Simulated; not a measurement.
# HfSi2: a relaxation, part 2 of 3

Aim: relax the cell and atoms of HfSi2.

DFT r2SCAN, scalar-relativistic, plane waves, PAW. The steps go on from the part before.

## (3) Rough relaxation on the coarse mesh

Input file input.yaml:

```yaml
crystal:
  lattice:
    - [1.836, -7.285, 0.0]
    - [1.836, 7.285, 0.0]
    - [0.0, 0.0, 3.641]
  atoms:
    - { symbol: Hf, position: [0.894, 0.106, 0.75] }
    - { symbol: Hf, position: [0.106, 0.894, 0.25] }
    - { symbol: Si, position: [0.559, 0.441, 0.75] }
    - { symbol: Si, position: [0.441, 0.559, 0.25] }
    - { symbol: Si, position: [0.25, 0.75, 0.75] }
    - { symbol: Si, position: [0.75, 0.25, 0.25] }
basis:
  ecutwfc: 500
kpoints:
  mp_grid: { grid: [6, 6, 6] }
hamiltonian:
  xc: r2scan
scf:
  occupations: { method: gaussian, width: 0.1 }
output:
  forces: true
  stress: true
  eigenvalues: true
relax:
  adjacent_minimum: "off"
  f_tol: 0.05
  max_steps: 80
  cell: { stress_tol: 0.5 }
```

Run with:

```console
dft run input.yaml --threads 1 --pin off --max-ram 2560MiB --backend cpu --events-out ev --progress --plain --runs-dir out
```

Standard output:

```text
Warning: RAYON_NUM_THREADS=1 ignored (pool sized by the plan → 1); use --threads N
basis.fft_grid_basis auto: the FFT boxes are laid along the combinations [[1, 1, 0], [0, 1, 0], [0, 0, 1]] of the cell's own vectors, 3.672, 7.513 and 3.641 Å long. The dense box has 27×60×27 points. Along the cell's own vectors, as sized, it would have 60×60×27, 2.22 times as many. Of the 8 symmetry operations that the crystal satisfies within crystal.symmetry.tolerance (time reversal apart; of a slab, those that keep its plane) the dense box along the cell's own vectors carries 8, and the one as laid loses 4 of those. basis.fft_grid_basis: typed keeps the cell's own vectors: state it where this run's energies or levels are differenced outside the engine with another run's, or held beside a run that keeps those vectors.
Engine: dft, aarch64-unknown-linux-gnu
Pseudopotentials: kind: paw
Pseudopotential: Hf, paw, valence charge 26, recommended cutoff 500 eV (meta_gga), Hf.paw
Pseudopotential: Si, paw, valence charge 4, recommended cutoff 500 eV (meta_gga), Si.paw
Functional definition: r2SCAN
  parameter k0 = 0.174
  parameter k1 = 0.065
  parameter a1 = 4.9479
  exchange = r2scan_x(k0 = k0, k1 = k1, a1 = a1)
  correlation = r2scan_c
Crystal: 6 atoms, lattice volume = 97.399 Å³
Basis set: ecut = 500 eV, 2481 PW (Γ), FFT grids on a1+a2, a2, a3, exchange–correlation on 108×240×108 points (64 copies of the dense FFT grid, shifted against one another)
Bands: 41, of which v1, the nominal top of the filled ones, is band 34 counted from 1 (33 counted from 0)
Symmetry: 8 space group operations
Space group: Cmcm (ITA 63), of the structure as read, at distance tolerance 4.6e-5 Å
k-points: 52 of 216
Non-local potential: Hf, projectors of the file, l = 0: 3, l = 1: 2, l = 2: 2, l = 3: 3
Non-local potential: Si, projectors of the file, l = 0: 2, l = 1: 2, l = 2: 2
PAW form: soft (Blöchl's): semilocal exchange-correlation on the pseudo side does not see the compensation charge
PAW frozen core: Hf, regenerated for the run's functional (the file was generated under x = pbe(κ = 0.804, μ = 0.2195149727645171), c = pbe(β = 0.06672455060314922))
PAW frozen core: Si, regenerated for the run's functional (the file was generated under x = pbe(κ = 0.804, μ = 0.2195149727645171), c = pbe(β = 0.06672455060314922))
PAW one-centre angular grid: Hf, 974 points (default); XC on 160 Gauss nodes
PAW one-centre angular grid: Si, 302 points (default); XC on 160 Gauss nodes
Initial density: superposition of atomic densities (neutral atoms: chi_scale 0, normalization atom), corrected by the library's trained network
Initial wavefunctions: pseudopotential atomic-orbital guess
Functional: x = r2scan, c = r2scan; τ floored in thin density (d = 2e-4 eV/Å³)
SCF iter   1: F=—  HF=-34025.609382 eV  |F-HF|=—  |Δ(HF+E_count)|=         —  Δρ=7.55e-3  dr2=1.00e-1  dr2_τ=7.01e-2  ethr=1.77e-3  ⟨swp⟩=6.4  Hψ=8314  notcnv=0
preconditioner: auto → Kerker (q_TF=auto, 2.570 Å⁻¹)  [metal: Δε(μ)=0.003 eV  Ē_g=11.664 eV  σ=0.100 eV  W_gap=0.02  n_scr=30 (ndim 8)  ℏωp=27.1 eV  f_vac=0.000  D(μ)=1.58/eV (n_scr^D=2)]
SCF iter   2: F=—  HF=-34025.684584 eV  |F-HF|=—  |Δ(HF+E_count)|=   7.52e-2  Δρ=3.28e-3  dr2=1.13e-2  dr2_τ=2.92e-3  ethr=1.48e-4  ⟨swp⟩=2.0  Hψ=4591  notcnv=0  defer=89
SCF iter   3: F=—  HF=-34025.682524 eV  |F-HF|=—  |Δ(HF+E_count)|=   2.06e-3  Δρ=2.51e-3  dr2=7.46e-3  dr2_τ=7.76e-5  ethr=1.66e-5  ⟨swp⟩=2.0  Hψ=2809  notcnv=0  defer=89
SCF iter   4: F=—  HF=-34025.683456 eV  |F-HF|=—  |Δ(HF+E_count)|=   9.32e-4  Δρ=8.20e-4  dr2=9.81e-4  dr2_τ=4.86e-5  ethr=1.10e-5  ⟨swp⟩=2.0  Hψ=2434  notcnv=0  defer=89
SCF iter   5: F=—  HF=-34025.683478 eV  |F-HF|=—  |Δ(HF+E_count)|=   2.23e-5  Δρ=1.25e-4  dr2=4.98e-5  dr2_τ=1.96e-6  ethr=1.44e-6  ⟨swp⟩=2.0  Hψ=2522  notcnv=0  defer=89
SCF iter   6: F=—  HF=-34025.683481 eV  |F-HF|=—  |Δ(HF+E_count)|=   2.48e-6  Δρ=3.60e-5  dr2=4.38e-6  dr2_τ=1.21e-7  ethr=7.33e-8  ⟨swp⟩=3.0  Hψ=3893  notcnv=0  defer=89
SCF iter   7: F=—  HF=-34025.683480 eV  |F-HF|=—  |Δ(HF+E_count)|=   6.51e-7  Δρ=1.28e-5  dr2=3.77e-7  dr2_τ=3.50e-9  ethr=6.44e-9  ⟨swp⟩=2.0  Hψ=3815  notcnv=0  defer=89
SCF iter   8: F=-34025.683480 eV  HF=-34025.683480 eV  |F-HF|=1.57e-8  |Δ(HF+E_count)|=  2.55e-10  Δρ=3.77e-6  dr2=2.33e-8  dr2_τ=2.48e-9  ethr=1.47e-10  ⟨swp⟩=9.2  Hψ=9480  notcnv=0
SCF 1 converged in 8 iterations: F = -34025.683480 eV  dr2 = 2.33e-8
relax step   1: F+E_penalty+E_count = -34025.68348011 eV  Δ(F+E_penalty+E_count) = +0.000e0 eV  max|allowed force component| = 8.390e-1 eV/Å  Δτ_max = 0.0000 Å  P = -0.654 GPa  Ω = 97.399 Å³  (8 SCF iters, dr2 threshold 1.00e-7 eV, accepted)
Crystal: 6 atoms, lattice volume = 97.318 Å³
Basis set: ecut = 500 eV, 2469 PW (Γ), FFT grids on a1+a2, a2, a3, exchange–correlation on 108×240×108 points (64 copies of the dense FFT grid, shifted against one another)
Initial density: handed on by an earlier stage of this run
Initial wavefunctions: those handed on with the density
iter 1 solved again at ethr=1.23e-4 eV; its pass at ethr=3.10e-3 eV (dr2=8.37e-2 eV) is discarded
SCF iter   1: F=—  HF=-34025.625661 eV  |F-HF|=—  |Δ(HF+E_count)|=         —  Δρ=5.11e-3  dr2=8.98e-2  dr2_τ=2.45e-1  ethr=1.23e-4  ⟨swp⟩=1.0  Hψ=8885  notcnv=0
preconditioner: auto → Kerker (q_TF=auto, 2.570 Å⁻¹)  [metal: Δε(μ)=0.089 eV  Ē_g=11.436 eV  σ=0.100 eV  W_gap=0.42  n_scr=30 (ndim 8)  ℏωp=27.1 eV  f_vac=0.000  D(μ)=1.09/eV (n_scr^D=2)]
SCF iter   2: F=—  HF=-34025.750107 eV  |F-HF|=—  |Δ(HF+E_count)|=   1.24e-1  Δρ=3.09e-3  dr2=4.23e-2  dr2_τ=1.17e-4  ethr=1.23e-4  ⟨swp⟩=2.0  Hψ=4238  notcnv=0
SCF iter   3: F=—  HF=-34025.742216 eV  |F-HF|=—  |Δ(HF+E_count)|=   7.89e-3  Δρ=7.91e-4  dr2=9.58e-4  dr2_τ=7.00e-5  ethr=6.22e-5  ⟨swp⟩=2.0  Hψ=2622  notcnv=0
SCF iter   4: F=—  HF=-34025.742295 eV  |F-HF|=—  |Δ(HF+E_count)|=   7.86e-5  Δρ=5.19e-4  dr2=2.61e-4  dr2_τ=1.51e-5  ethr=1.41e-6  ⟨swp⟩=2.0  Hψ=3455  notcnv=0
SCF iter   5: F=—  HF=-34025.742369 eV  |F-HF|=—  |Δ(HF+E_count)|=   7.42e-5  Δρ=2.64e-4  dr2=7.69e-5  dr2_τ=6.35e-6  ethr=3.84e-7  ⟨swp⟩=2.0  Hψ=3654  notcnv=0
SCF iter   6: F=—  HF=-34025.742343 eV  |F-HF|=—  |Δ(HF+E_count)|=   2.58e-5  Δρ=7.55e-5  dr2=7.58e-6  dr2_τ=2.49e-7  ethr=1.13e-7  ⟨swp⟩=2.0  Hψ=3842  notcnv=0
SCF iter   7: F=—  HF=-34025.742345 eV  |F-HF|=—  |Δ(HF+E_count)|=   1.97e-6  Δρ=1.73e-5  dr2=6.84e-7  dr2_τ=1.29e-8  ethr=1.11e-8  ⟨swp⟩=2.0  Hψ=3705  notcnv=0
SCF iter   8: F=-34025.742345 eV  HF=-34025.742345 eV  |F-HF|=5.89e-9  |Δ(HF+E_count)|=   1.75e-8  Δρ=5.01e-6  dr2=2.81e-8  dr2_τ=7.66e-10  ethr=8.82e-10  ⟨swp⟩=6.1  Hψ=9487  notcnv=0
SCF 2 converged in 8 iterations: F = -34025.742345 eV  dr2 = 2.81e-8
relax step   2: F+E_penalty+E_count = -34025.74234515 eV  Δ(F+E_penalty+E_count) = -5.887e-2 eV  max|allowed force component| = 3.429e-1 eV/Å  Δτ_max = 0.0558 Å  P = -0.743 GPa  Ω = 97.318 Å³  energy of the carried Pulay correction = +4.866e-6 eV  (8 SCF iters, dr2 threshold 6.00e-7 eV, accepted)
Crystal: 6 atoms, lattice volume = 97.198 Å³
iter 1 solved again at ethr=6.25e-5 eV; its pass at ethr=3.10e-3 eV (dr2=4.25e-2 eV) is discarded
SCF iter   1: F=—  HF=-34025.691624 eV  |F-HF|=—  |Δ(HF+E_count)|=         —  Δρ=3.56e-3  dr2=4.18e-2  dr2_τ=1.42e-1  ethr=6.25e-5  ⟨swp⟩=1.3  Hψ=9162  notcnv=0
preconditioner: auto → Kerker (q_TF=auto, 2.571 Å⁻¹)  [metal: Δε(μ)=0.020 eV  Ē_g=11.459 eV  σ=0.100 eV  W_gap=0.11  n_scr=30 (ndim 8)  ℏωp=27.2 eV  f_vac=0.000  D(μ)=1.51/eV (n_scr^D=2)]
SCF iter   2: F=—  HF=-34025.759110 eV  |F-HF|=—  |Δ(HF+E_count)|=   6.75e-2  Δρ=2.00e-3  dr2=1.82e-2  dr2_τ=7.60e-5  ethr=6.15e-5  ⟨swp⟩=2.0  Hψ=3802  notcnv=0
SCF iter   3: F=—  HF=-34025.756455 eV  |F-HF|=—  |Δ(HF+E_count)|=   2.66e-3  Δρ=4.56e-4  dr2=8.32e-4  dr2_τ=2.00e-5  ethr=2.68e-5  ⟨swp⟩=2.0  Hψ=2469  notcnv=0
SCF iter   4: F=—  HF=-34025.756365 eV  |F-HF|=—  |Δ(HF+E_count)|=   8.94e-5  Δρ=3.36e-4  dr2=1.53e-4  dr2_τ=7.63e-6  ethr=1.22e-6  ⟨swp⟩=2.0  Hψ=3437  notcnv=0
SCF iter   5: F=—  HF=-34025.756368 eV  |F-HF|=—  |Δ(HF+E_count)|=   3.21e-6  Δρ=1.85e-4  dr2=4.62e-5  dr2_τ=3.58e-6  ethr=2.25e-7  ⟨swp⟩=2.0  Hψ=3736  notcnv=0
SCF iter   6: F=—  HF=-34025.756363 eV  |F-HF|=—  |Δ(HF+E_count)|=   5.76e-6  Δρ=5.34e-5  dr2=3.52e-6  dr2_τ=8.70e-8  ethr=6.79e-8  ⟨swp⟩=2.0  Hψ=3483  notcnv=0
SCF iter   7: F=-34025.756364 eV  HF=-34025.756364 eV  |F-HF|=7.12e-8  |Δ(HF+E_count)|=   1.35e-6  Δρ=1.28e-5  dr2=3.17e-7  dr2_τ=1.68e-8  ethr=8.82e-10  ⟨swp⟩=6.7  Hψ=9597  notcnv=0
SCF 3 converged in 7 iterations: F = -34025.756364 eV  dr2 = 3.17e-7
relax step   3: F+E_penalty+E_count = -34025.75636391 eV  Δ(F+E_penalty+E_count) = -1.402e-2 eV  max|allowed force component| = 6.813e-2 eV/Å  Δτ_max = 0.0331 Å  P = +0.015 GPa  Ω = 97.198 Å³  energy of the carried Pulay correction = +1.220e-5 eV  (7 SCF iters, dr2 threshold 6.00e-7 eV, accepted)
Crystal: 6 atoms, lattice volume = 97.164 Å³
Basis set: ecut = 500 eV, 2457 PW (Γ), FFT grids on a1+a2, a2, a3, exchange–correlation on 108×240×108 points (64 copies of the dense FFT grid, shifted against one another)
iter 1 solved again at ethr=1.63e-6 eV; its pass at ethr=3.10e-3 eV (dr2=1.11e-3 eV) is discarded
SCF iter   1: F=—  HF=-34025.756296 eV  |F-HF|=—  |Δ(HF+E_count)|=         —  Δρ=7.63e-4  dr2=1.10e-3  dr2_τ=2.18e-3  ethr=1.63e-6  ⟨swp⟩=2.2  Hψ=9843  notcnv=0
preconditioner: auto → Kerker (q_TF=auto, 2.571 Å⁻¹)  [metal: Δε(μ)=0.013 eV  Ē_g=11.464 eV  σ=0.100 eV  W_gap=0.07  n_scr=30 (ndim 8)  ℏωp=27.2 eV  f_vac=0.000  D(μ)=1.50/eV (n_scr^D=2)]
SCF iter   2: F=—  HF=-34025.757722 eV  |F-HF|=—  |Δ(HF+E_count)|=   1.43e-3  Δρ=4.53e-4  dr2=4.46e-4  dr2_τ=3.51e-6  ethr=1.62e-6  ⟨swp⟩=2.0  Hψ=3890  notcnv=0
SCF iter   3: F=—  HF=-34025.757647 eV  |F-HF|=—  |Δ(HF+E_count)|=   7.44e-5  Δρ=1.10e-4  dr2=2.47e-5  dr2_τ=1.80e-6  ethr=6.56e-7  ⟨swp⟩=2.0  Hψ=2645  notcnv=0
SCF iter   4: F=—  HF=-34025.757643 eV  |F-HF|=—  |Δ(HF+E_count)|=   4.01e-6  Δρ=5.79e-5  dr2=3.81e-6  dr2_τ=1.58e-7  ethr=3.64e-8  ⟨swp⟩=2.0  Hψ=3477  notcnv=0
SCF iter   5: F=—  HF=-34025.757644 eV  |F-HF|=—  |Δ(HF+E_count)|=   4.81e-7  Δρ=3.72e-5  dr2=1.56e-6  dr2_τ=6.85e-8  ethr=5.60e-9  ⟨swp⟩=2.1  Hψ=3595  notcnv=0
SCF iter   6: F=-34025.757644 eV  HF=-34025.757644 eV  |F-HF|=4.73e-9  |Δ(HF+E_count)|=   1.80e-7  Δρ=6.94e-6  dr2=5.90e-8  dr2_τ=1.89e-9  ethr=4.27e-10  ⟨swp⟩=3.3  Hψ=9059  notcnv=0
SCF 4 converged in 6 iterations: F = -34025.757644 eV  dr2 = 5.90e-8
relax step   4: F+E_penalty+E_count = -34025.75764380 eV  Δ(F+E_penalty+E_count) = -1.280e-3 eV  max|allowed force component| = 2.239e-2 eV/Å  Δτ_max = 0.0080 Å  P = +0.079 GPa  Ω = 97.164 Å³  energy of the carried Pulay correction = +1.426e-5 eV  (6 SCF iters, dr2 threshold 2.90e-7 eV, accepted)
Initial wavefunctions: pseudopotential atomic-orbital guess (no wavefunctions were taken with the density)
iter 1 solved again at ethr=1.49e-7 eV; its pass at ethr=3.10e-3 eV (dr2=1.01e-4 eV) is discarded
SCF iter   1: F=—  HF=-34025.757629 eV  |F-HF|=—  |Δ(HF+E_count)|=         —  Δρ=7.20e-6  dr2=5.83e-8  dr2_τ=3.67e-9  ethr=1.49e-7  ⟨swp⟩=3.1  Hψ=14377  notcnv=0
preconditioner: auto → Kerker (q_TF=auto, 2.571 Å⁻¹)  [metal: Δε(μ)=0.012 eV  Ē_g=11.463 eV  σ=0.100 eV  W_gap=0.06  n_scr=30 (ndim 8)  ℏωp=27.2 eV  f_vac=0.000  D(μ)=1.49/eV (n_scr^D=2)]
SCF iter   2: F=—  HF=-34025.757631 eV  |F-HF|=—  |Δ(HF+E_count)|=   2.15e-6  Δρ=4.80e-6  dr2=3.13e-8  dr2_τ=4.54e-10  ethr=8.57e-11  ⟨swp⟩=2.7  Hψ=3997  notcnv=0
SCF iter   3: F=-34025.757631 eV  HF=-34025.757631 eV  |F-HF|=5.91e-9  |Δ(HF+E_count)|=   1.22e-8  Δρ=1.40e-6  dr2=3.43e-9  dr2_τ=2.11e-10  ethr=8.82e-12  ⟨swp⟩=4.7  Hψ=10486  notcnv=0
SCF 5 converged in 3 iterations: F = -34025.757631 eV  dr2 = 3.43e-9
relax step   5: F+E_penalty+E_count = -34025.75763104 eV  Δ(F+E_penalty+E_count) = +1.276e-5 eV  max|allowed force component| = 2.252e-2 eV/Å  Δτ_max = 0.0000 Å  P = +0.079 GPa  Ω = 97.164 Å³  stress off target by 2.78e-1 GPa  SCF on the basis re-selected at this cell (its energy is not comparable with the rows above)  (3 SCF iters)
basis re-selected at this cell: Δ(F+E_penalty+E_count) = +1.276e-5 eV, ΔP = -0.000 GPa vs the last step (what re-selecting the basis moved, of the pressure what is left beyond the Pulay correction that the steps carried, after the strain that the cell walked since its last selection, with what the two solves' SCF thresholds leave and, on support functions, any second-order correction that the steps lacked; it is no measure of the basis error at this ecutwfc). This SCF's stress stands 2.78e-1 GPa from its target on what of the cell is left free (relax.cell.stress_tol is 5.00e-1 GPa) and its largest allowed force component is 2.25e-2 eV/Å (relax.f_tol is 5.00e-2 eV/Å): within both
SCF converged after 3 iterations
Free energy (F): -34025.757631 eV
Harris-Foulkes:  -34025.757631 eV  (|F-HF|=5.91e-9)
Internal energy: -34025.750185 eV  (E = F + TS)
E sigma→0 (E₀):  -34025.753908 eV
Entropy (-TS):   -0.007446 eV (-1.241 meV/atom)
Fermi energy:    15.750044 eV
--- Per-component energies (eV) ---
  E_band       = -42.543714
  E_kinetic    = 1019.473161
  E_local      = -13078.241230  (includes V_loc(G=0)·N_el)
  E_nonlocal   = -2399.012933
  E_hartree    = 6168.257072
  E_xc         = -777.824229
  E_vxc        = -793.882129  (∫ρ·V_xc dr)
  E_paw        = -15980.947915  (= ΣΔE_a)
  E_vpaw       = 2835.333085  (= ΣTr[D̂ρ^β])
  E_aug_tail   = 0.000015  (compensation charges beyond the density's cutoff)
  E_vtau       = 37.267126  (kinetic-family band-sum trace: ∫τ·v_τ [+ j·A + Jᵃ·Aᵃ] dr)
  E_ewald      = -8977.791438
  E_core_change = 0.337312  (= ΣΔE_core)
  E_smearing   = -0.007446  (= −TS)
  E_closure    = -0.000000  (closes the sum)
  Σ components = -34025.757631   (vs F -34025.757631, Δ=0.00e0)
--- Forces (eV/Å), atoms counted from 1 ---
  atom   1  Hf     0.00000000    -0.02251654     0.00000000
  atom   2  Hf     0.00000000     0.02251654     0.00000000
  atom   3  Si     0.00000000    -0.00738320     0.00000000
  atom   4  Si     0.00000000     0.00738320     0.00000000
  atom   5  Si     0.00000000    -0.00064219     0.00000000
  atom   6  Si     0.00000000     0.00064219     0.00000000
  max |Σ_I F_I| component: 1.08e-19 eV/Å
--- Stress (GPa, compression-positive) ---
       -0.174529       0.000000       0.000000
        0.000000       0.132890       0.000000
        0.000000       0.000000       0.277877
  P = ⅓ Tr σ = 0.0787 GPa (0.787 kbar)
--- Band table (eV; the first three rows and the last of 52) ---
  k-point 0: bands = ["-48.1248", "-48.1201", "-16.3091", "-16.2067", "-16.1892", "-16.1814", "-16.1530", "-16.1226", "2.1529", "3.3837", "3.3955", "3.4013", "3.4035", "3.4055", "3.4057", "3.4110", "3.4143", "3.4157", "3.4166", "3.4176", "3.4192", "3.4231", "3.4324", "4.2586", "6.6416", "11.7964", "12.3415", "12.3770", "12.4570", "12.8463", "12.8879", "12.9863", "13.0257", "15.7391", "17.0967", "17.1049", "17.4891", "17.7016", "17.8231", "18.1266", "18.2774"]
  k-point 1: bands = ["-48.1235", "-48.1195", "-16.2991", "-16.2051", "-16.2019", "-16.1868", "-16.1680", "-16.1587", "2.5162", "3.3891", "3.3952", "3.4010", "3.4035", "3.4055", "3.4073", "3.4075", "3.4157", "3.4169", "3.4179", "3.4186", "3.4215", "3.4222", "3.4291", "4.5194", "7.0402", "9.9350", "10.6108", "12.5713", "12.6579", "12.8637", "13.0605", "13.1942", "14.2410", "15.7258", "16.2392", "16.6699", "16.7735", "17.4752", "18.5036", "18.7019", "19.0486"]
  k-point 2: bands = ["-48.1208", "-48.1184", "-16.2876", "-16.2693", "-16.2162", "-16.1915", "-16.1851", "-16.1828", "3.3451", "3.3913", "3.3999", "3.4021", "3.4033", "3.4042", "3.4086", "3.4088", "3.4167", "3.4175", "3.4194", "3.4250", "3.4259", "3.4263", "3.6380", "5.3028", "7.3136", "8.2001", "8.5921", "11.8002", "12.8595", "13.0076", "13.4092", "13.4246", "14.8679", "15.3737", "15.5926", "16.3365", "17.5570", "17.5593", "17.9105", "18.4071", "18.5085"]
  k-point 51: bands = ["-48.1187", "-48.1187", "-16.3061", "-16.3061", "-16.2043", "-16.2043", "-16.1836", "-16.1836", "3.3856", "3.3856", "3.3987", "3.3987", "3.4045", "3.4045", "3.4093", "3.4093", "3.4167", "3.4167", "3.4235", "3.4235", "3.4300", "3.4300", "5.5863", "5.5863", "5.9913", "5.9913", "11.2947", "11.2947", "12.1786", "12.1786", "13.1767", "13.1767", "14.6255", "14.6255", "15.7701", "15.7701", "18.3056", "18.3056", "19.0021", "19.0021", "19.3148"]
--- Relaxed structure (4 steps of the walk, 4 accepted, 1 SCFs on fresh bases) ---
  F+E_penalty+E_count = -34025.75763104 eV   max|allowed force component| = 2.252e-2 eV/Å   (the final SCF, on the basis selected at the relaxed cell)
  cell:  # Å, volume = 97.1637 Å³
    - [1.8394719966852353, -7.2800663805968915, 0.0]
    - [1.8394719966852353, 7.2800663805968915, 0.0]
    - [0.0, 0.0, 3.6278175387804272]
  atoms:
    - { symbol: Hf, position: [0.8944310239942429, 0.1055689760057571, 0.75] }
    - { symbol: Hf, position: [0.1055689760057571, 0.8944310239942429, 0.24999999999999997] }
    - { symbol: Si, position: [0.553446554359054, 0.446553445640946, 0.75] }
    - { symbol: Si, position: [0.446553445640946, 0.553446554359054, 0.24999999999999997] }
    - { symbol: Si, position: [0.2502638144854417, 0.7497361855145583, 0.75] }
    - { symbol: Si, position: [0.7497361855145583, 0.2502638144854417, 0.24999999999999997] }
```

It took 2.5 min on 1 thread of Arm Neoverse V2, shared host; peak memory 0.67 GiB.

The steps of the relaxation:

```csv
step,E - E(step 1) (eV/cell),largest force component (eV/Å),pressure (GPa),volume (Å³)
1,0.0000,0.8390,-0.65,97.40
2,-0.0589,0.3429,-0.74,97.32
3,-0.0729,0.0681,0.02,97.20
4,-0.0742,0.0224,0.08,97.16
5,-0.0742,0.0225,0.08,97.16
```

Step 1 is the start. Step 5 repeats the geometry before it on a plane-wave basis chosen anew for that cell, so its energy need not be comparable with the rows above.

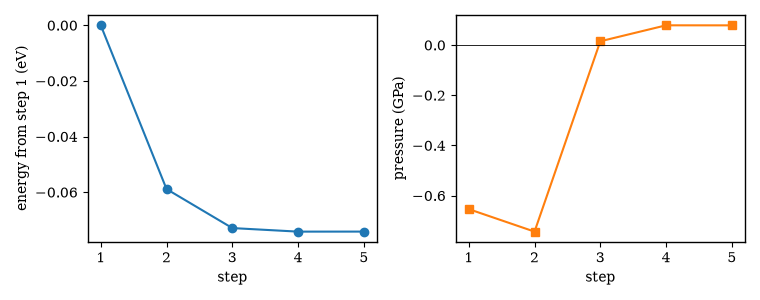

Energy and pressure along the relaxation.

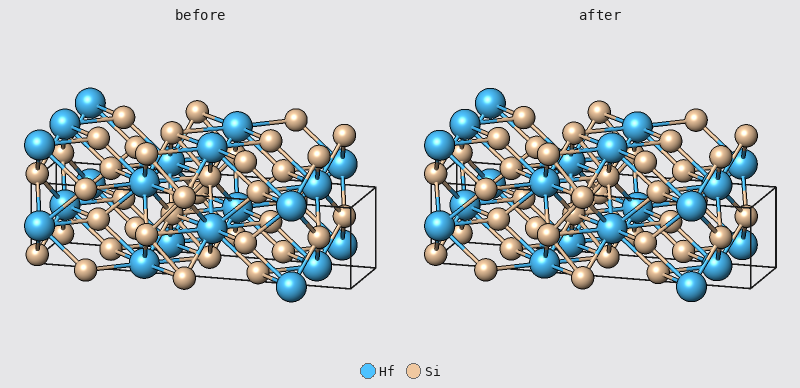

The structure before (left) and after (right) the relaxation, drawn at the same scale.

Lengths and angles in the start's conventional setting:

|  | before | after | change |
| --- | --- | --- | --- |
| a (Å) | 3.672 | 3.679 | +0.2 % |
| b (Å) | 14.570 | 14.560 | -0.1 % |
| c (Å) | 3.641 | 3.628 | -0.4 % |
| volume (Å³/atom) | 16.23 | 16.19 | -0.2 % |
| shortest distance (Å) | 2.504 | 2.390 | -4.5 % |
| space group (0.01 Å) | Cmcm | Cmcm | same |

Forces and stress were held to the start's 8 operations: a distortion of lower symmetry was not tested.

(Continued in part 3 of 3.)
